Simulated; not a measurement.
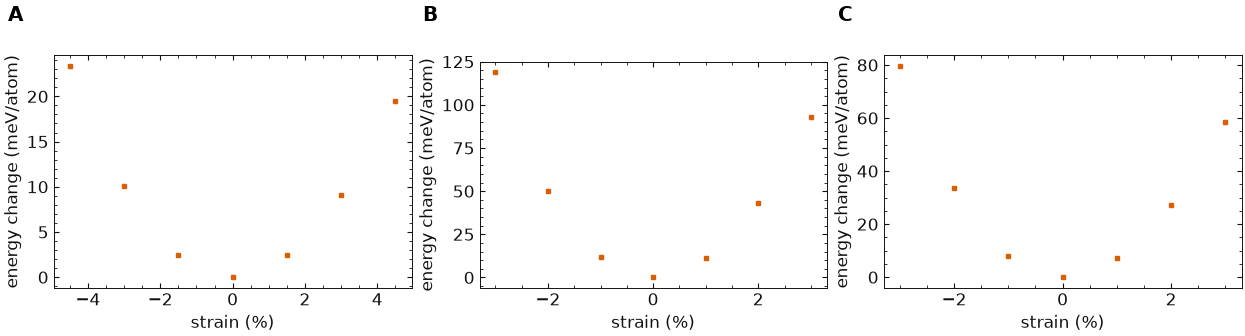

Each panel shows the energy change against strain for one of these solids: AlRu, Pm-3m (No. 221), 13.3 Å³/atom, strain kind uniaxial a; Au, Fm-3m (No. 225), 17.5 Å³/atom, strain kind isotropic; Pt, Fm-3m (No. 225), 15.3 Å³/atom, strain kind isotropic.

Computed with an electronic-structure code: energy, stress and cell of a relaxed crystal along a series of strains, atoms and what the cell freedom names relaxed within the symmetry; stress is positive in compression; plane waves with PAW datasets, Γ-centred k mesh; energies extrapolated to zero smearing. Level: r2SCAN, no spin polarisation.

Match the panels to the solids.

A is AlRu (energy change from 0.00 meV/atom to 23.37 meV/atom); B is Pt (energy change from 0 meV/atom to 119 meV/atom); C is Au (energy change from 0.00 meV/atom to 79.66 meV/atom).

For Au, limits of the calculation: given cell holds a small stress on this mesh.

Time and hardware: 21 timed runs behind this (inputs of 2 atoms) took 10 s to 2.1 min of wall time each (median 30 s), on one thread of various AMD EPYC, Arm Neoverse and Intel Xeon processors. The hosts were shared, so the times are rough. The program was a development build.
